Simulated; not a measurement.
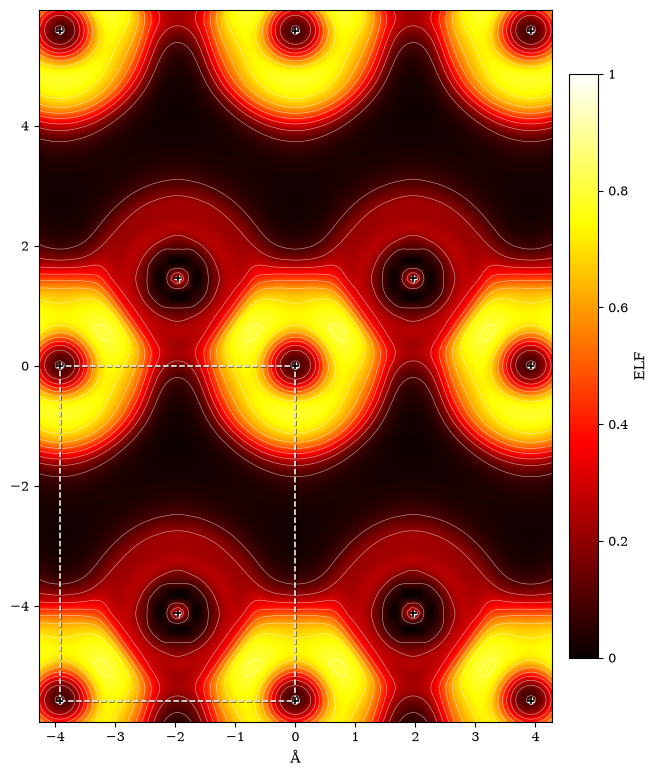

The ELF on a plane through atoms (crosses mark nuclei in the plane).

All numbers below come from DFT, PBEsol, plane waves, PAW.

Candidates:
A. BaWO4, a = 5.61 Å, b = 5.61 Å, c = 12.55 Å, α = 90.00°, β = 90.00°, γ = 90.00°. Space group I4₁/a; a structure from a database of computed crystals, not necessarily the ambient phase; started from the database structure prototype, which need not be the ambient phase.
B. GaCuSe2, a = 3.92 Å, b = 3.92 Å, c = 5.58 Å, α = 90.00°, β = 90.00°, γ = 90.00°. Space group P-4m2; started from the I-III-VI2 ordering on zincblende lattice prototype, which need not be the ambient phase; computed without spin polarisation.

**Which candidate gave the map?**

Candidate B: GaCuSe2 on the (010) plane of the conventional cell, which holds Se and Ga. Ga–Se (2.45 Å): the ELF is about 0.70 at the midpoint.

Time and hardware: of two timed runs behind this (PBEsol relaxation), the shorter took 18 s of wall time and the longer 47 s, on 2 to 4 threads of Intel Xeon 6975P-C (Granite Rapids) or Intel Xeon Platinum 8488C (Sapphire Rapids). Shared hosts; development build.
